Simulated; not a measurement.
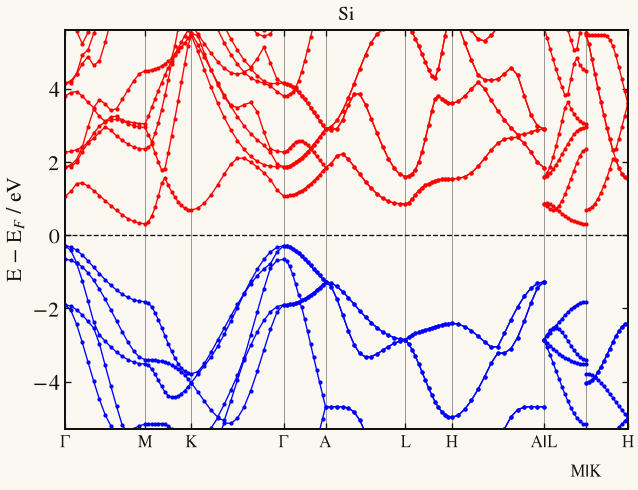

Band structure. Energies are counted from the Fermi level.

Question: Which Bravais lattice do the labels of the path belong to?

Answer: A hexagonal (primitive) lattice: the path Γ–M–K–Γ–A–L–H–A|L–M|K–H runs through the special points of its Brillouin zone.

System: hexagonal-diamond (lonsdaleite-type) Si, space group P6_3/mmc, 4 atoms in the cell.

```cif
data_structure
_symmetry_space_group_name_H-M 'P 1'
_symmetry_Int_Tables_number 1
_cell_length_a 3.8313
_cell_length_b 3.8313
_cell_length_c 6.3326
_cell_angle_alpha 90.000
_cell_angle_beta 90.000
_cell_angle_gamma 120.000
_cell_volume 80.50
loop_
_atom_site_label
_atom_site_type_symbol
_atom_site_fract_x
_atom_site_fract_y
_atom_site_fract_z
_atom_site_occupancy
Si1 Si 0.66667 0.33333 0.93699 1
Si2 Si 0.33333 0.66667 0.43699 1
Si3 Si 0.66667 0.33333 0.56301 1
Si4 Si 0.33333 0.66667 0.06301 1
```

Computed with an electronic-structure code: r2SCAN, built-in PAW, no spin polarisation, no spin-orbit coupling, 8×8×4 k mesh, 500 eV cutoff.

Question: Is there a gap? Give its size, its kind and where the band edges lie.

Answer: A semiconductor. The gap along this path is 0.60 eV and indirect, from the valence-band top at Γ to the conduction-band bottom at M; the smallest direct gap is 1.35 eV, at Γ.

Question: What are the direct gaps at L, K and H?

Answer: The direct gaps are 3.70 eV at L, 4.47 eV at K and 3.95 eV at H.

Question: How many bands meet at the valence-band top?

Answer: Two bands meet at the valence-band top at Γ: it is doubly degenerate (spin aside).

The PAW data sets were made with another functional. LDA, GGA and most meta-GGA functionals understate gaps. This isn't the form of Si at room conditions, which is diamond.

Cost: a run of the r2SCAN band structure behind this (4 atoms in its input) needed 8.3 s of wall time on one thread of Intel Xeon at 2.3 GHz, with a peak memory of 0.54 GiB. Launch command: `dft run input.yaml --threads 1 --pin off --max-ram 3584MiB --backend cpu --events-out ev --progress --plain --runs-dir out`. The host was shared, so the time is rough. The program was a development build.
